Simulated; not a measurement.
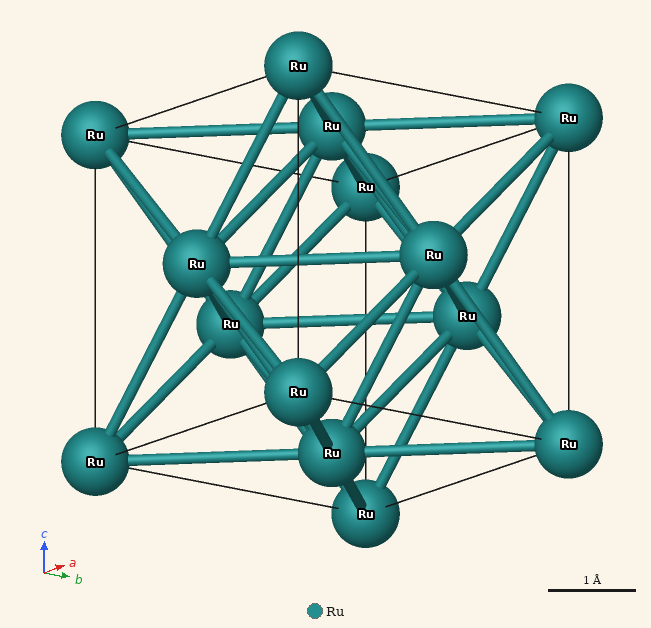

The figure gives a ball-and-stick picture of the atoms, viewed from a general direction. The lines enclose the conventional unit cell; boundary atoms appear with their images.

Ru, space group Fm-3m (No. 225), a = 3.88 Å, b = 3.88 Å, c = 3.88 Å, α = 90.00°, β = 90.00°, γ = 90.00°.

Run with DFT PBE, scalar-relativistic, plane waves, PAW and these settings: an energy cutoff of 420 eV, k-points about 0.16 Å⁻¹ apart, Gaussian smearing of 0.1 eV, no spin polarisation.

**Is the electronic structure metallic or gapped?**

No gap: in this calculation bands cross the Fermi level.

**Give the pressure and its sign.**

The computed pressure is -15.5 GPa (stretched: it would shrink).

Provenance: a structure based on an entry of the Crystallography Open Database. The cell was then strained or its atoms displaced on purpose. An electronic-structure calculation with the program was run on it.

At this level of theory the cell isn't at rest (stretched, at -15 GPa), so its distances can differ from those at equilibrium, the more so the softer the solid.

Cost: the PBE single point behind this needed 3 s of wall time on one thread of Arm Neoverse V1. The command was `dft run input.yaml --threads 1 --pin off --max-ram 2560MiB --backend cpu --events-out ev --progress --plain --runs-dir out`. The host was shared, so the time is rough. The program was a development build.
